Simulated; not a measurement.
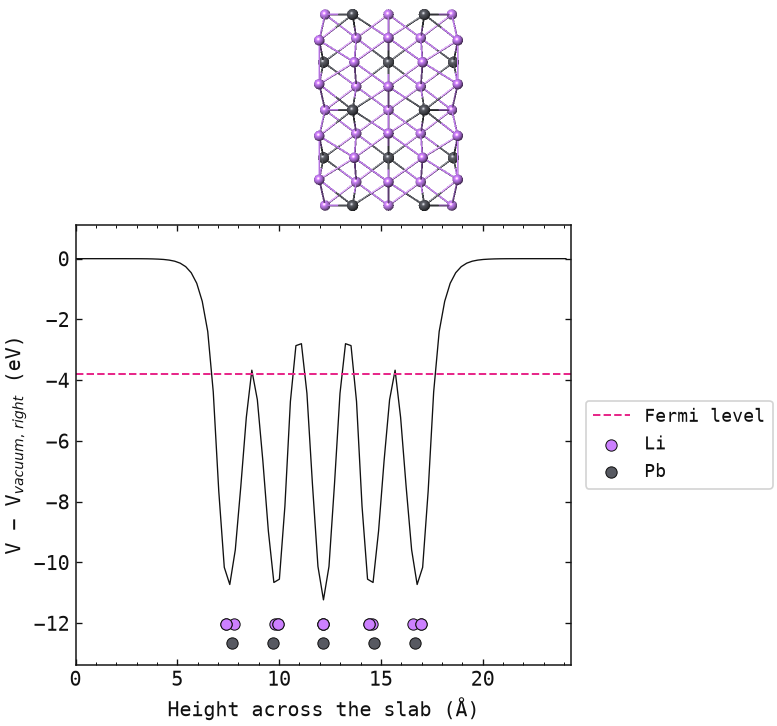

Plane-averaged electrostatic potential energy of an electron across the slab; circles at the bottom mark the heights of the atoms. The structure is drawn too.

Calculation on a (110) slab cut from Li3Pb (Fm-3m), ended by Li₃Pb planes, 20 atoms in the cell.

Computed with an electronic-structure code: DFT PBEsol, scalar-relativistic, plane waves, PAW, no spin polarisation, 8×5×1 k mesh, 420 eV cutoff.

Read off the work function of each face.

The work function is 3.78 eV, the same on both faces. The two vacuum levels agree, so the slab has no net dipole along its normal.

How thick are slab and vacuum?

The outermost atoms are 9.6 Å apart, which leaves 14.8 Å of vacuum in a cell 24.4 Å high.

Spin-orbit coupling is left out, which matters for Pb.

Time and hardware: the PBEsol single point behind this (20 atoms in its input) needed 1.9 min of wall time on 4 threads of Intel Xeon Platinum 8488C (Sapphire Rapids), with a peak memory of 3.6 GiB. The host was shared with other jobs. The program was a development build.
